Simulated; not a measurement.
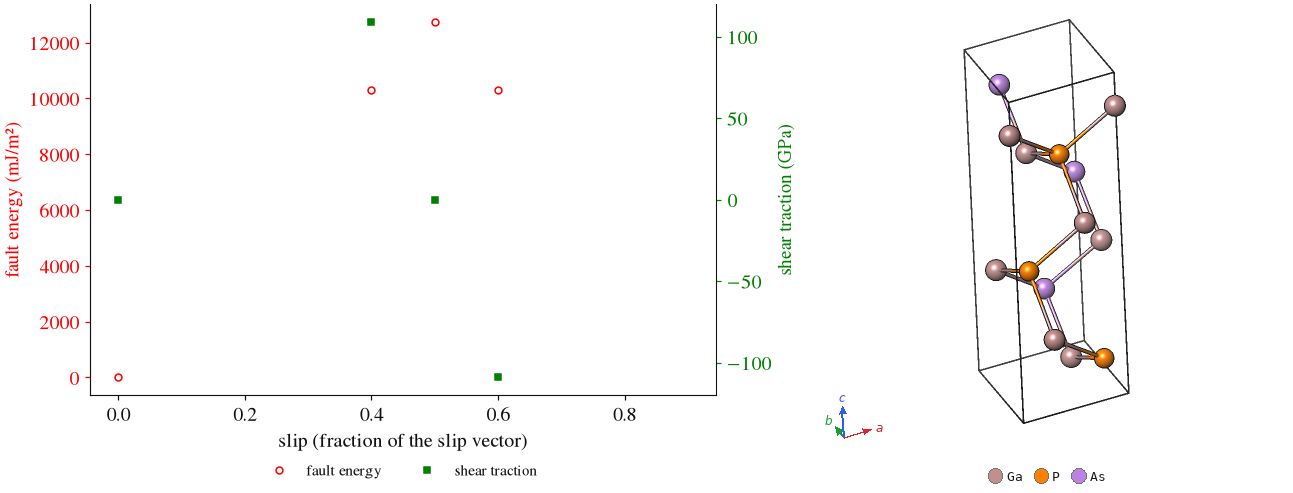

The plot gives the computed fault energy and shear traction against slip for Ga₂AsP, space group R3m (No. 160). The cell is drawn beside the plot.

Structure:
```xyz
12
Lattice="1.9651 -3.4037 0.0000 1.9651 -1.1346 -6.4173 9.8255 3.4037 0.0000" Properties=species:S:1:pos:R:3 pbc="T T T"
Ga    2.9030   -0.3559   -0.0471
Ga    6.8332   -0.3559   -0.0471
Ga   10.7634   -0.3559   -0.0471
Ga    2.9030   -2.6250   -3.1607
Ga    4.8681    0.7787   -3.1607
Ga    8.7983    0.7787   -3.1607
P     2.9030   -2.6250   -0.8018
P     4.8681    0.7787   -0.8018
P     8.7983    0.7787   -0.8018
As   10.7634    1.9133   -4.0121
As    4.8681   -1.4904   -4.0121
As    8.7983   -1.4904   -4.0121
```

Computed with an electronic-structure code: rigid slide of a crystal across a plane by tilting cell vector c, one fault a cell, unrelaxed, by plane-wave density functional theory with PAW datasets, free energies less that of the undisturbed cell; scalar-relativistic. Level: PBEsol, no spin polarisation.

- wave cutoff: 420 eV
- k mesh: 7×4×3
- occupations: Gaussian
- smearing width: 0.05 eV
- k shift: (0, 0, 0) (mesh steps)
- start: as given
- height of the cut: 0 (fraction of cell vector c)
- slip vector: (1, 0) (multiples of cell vectors a and b)

The points at slip 0.6, 0.7, 0.8 and 0.9 follow from computed ones by symmetry.

The points at slip 0.1, 0.2, 0.3, 0.7, 0.8 and 0.9 are left out of the plot. What values does the calculation give there?

| slip (fraction of the slip vector) | fault energy (mJ/m²) | shear traction (GPa) |
| --- | --- | --- |
| 0.1 | 488.4 | 26 |
| 0.2 | 2212.1 | 64 |
| 0.3 | 5672.6 | 111 |
| 0.7 | 5672.6 | −111 |
| 0.8 | 2212.1 | −64 |
| 0.9 | 488.4 | −26 |

Keep in mind: atoms far too close at some points of the scan; gap closes along the scan on a mesh chosen for the insulator; odd k mesh can miss points on the zone edge; reference crystal is not relaxed.

Timing: 6 of the runs behind this (PBEsol single point; inputs of 12 atoms) took 45 to 84 s of wall time each (median 67 s), on 2 threads of Arm Neoverse V2. Launch command: `dft run input.yaml --threads 2 --pin off --max-ram 5120MiB --backend cpu --events-out ev --progress --plain --runs-dir out`. The hosts were shared, and the program was a development build.
